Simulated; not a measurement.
This input was run:

```
crystal:
  lattice:
    - [4.7020689692, 0.0, 0.0]
    - [0.0, 4.7020689692, 0.0]
    - [0.0, 0.0, 3.1283949104]
  atoms:
    - { symbol: Zn, position: [0.0, 0.0, 0.0] }
    - { symbol: Zn, position: [0.5, 0.5, 0.5] }
    - { symbol: F, position: [0.3032248209, 0.3032248209, 0.0] }
    - { symbol: F, position: [0.1967751791, 0.8032248209, 0.5] }
    - { symbol: F, position: [0.6967751791, 0.6967751791, 0.0] }
    - { symbol: F, position: [0.8032248209, 0.1967751791, 0.5] }
basis:
  ecutwfc: 500
kpoints:
  mp_grid: { grid: [6, 6, 8] }
  band_path:
    path:
      - [[0.0, 0.0, 0.0], [0.0, 0.5, 0.0], [0.5, 0.5, 0.0], [0.0, 0.0, 0.0], [0.0, 0.0, 0.5], [0.0, 0.5, 0.5], [0.5, 0.5, 0.5], [0.0, 0.0, 0.5]]
      - [[0.0, 0.5, 0.0], [0.0, 0.5, 0.5]]
      - [[0.5, 0.5, 0.0], [0.5, 0.5, 0.5]]
    npoints: 14
hamiltonian:
  xc: r2scan
scf:
  occupations: { method: gaussian, width: 0.02 }
  n_extra_bands: 15
output:
  forces: true
  stress: true
  eigenvalues: true
  populations: true
  dos: { projected: true, de: 0.02, nscf_kmesh: { grid: [9, 9, 12] } }
  bader: true
  write_density: true
  write_potential: true
  elf: true
  volumetric_format: npy
```

Launched with:
```bash
dft run input.yaml --threads 2 --pin off --max-ram 5120MiB --backend cpu --events-out ev --progress --plain --runs-dir out
```

What will the band structure look like? The path is Γ–X–M–Γ–Z–R–A–Z|X–R|M–A.

An insulator. The gap along this path is 4.28 eV and direct: both edges lie at Γ. The top valence level at Γ is a single band, not degenerate (spin aside).

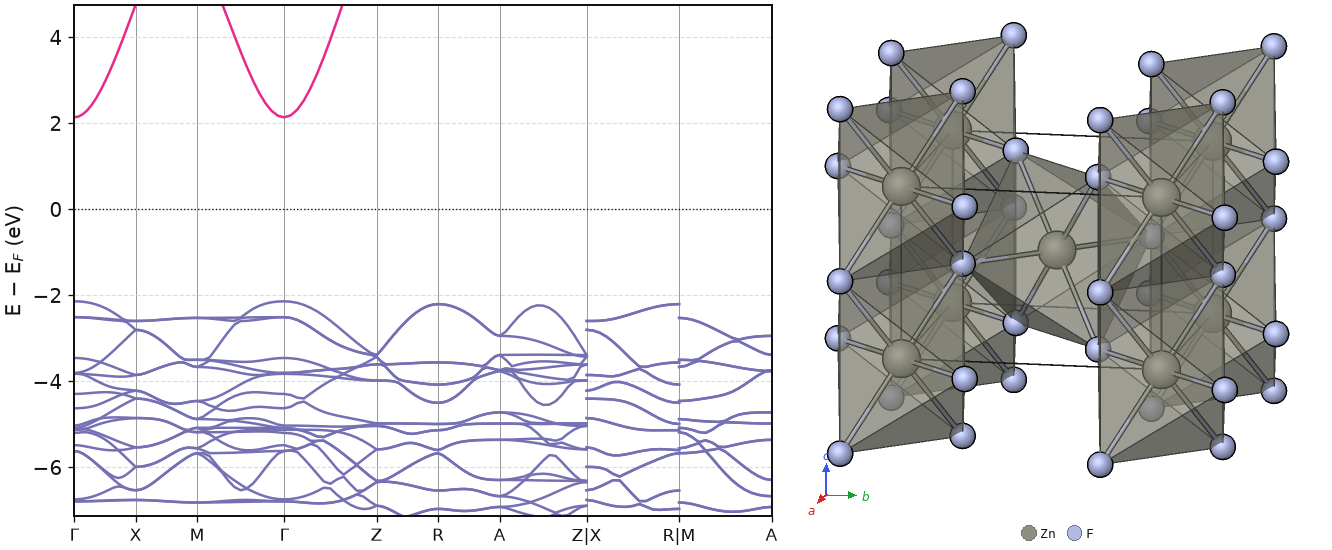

Band structure, beside the structure. Energies are counted from the Fermi level.

A run of the r2SCAN single point behind this (6 atoms in its input) needed 2.7 min of wall time on 2 threads of AMD EPYC (Zen 3), with a peak memory of 0.63 GiB. The host was shared with other jobs. The program was a development build.
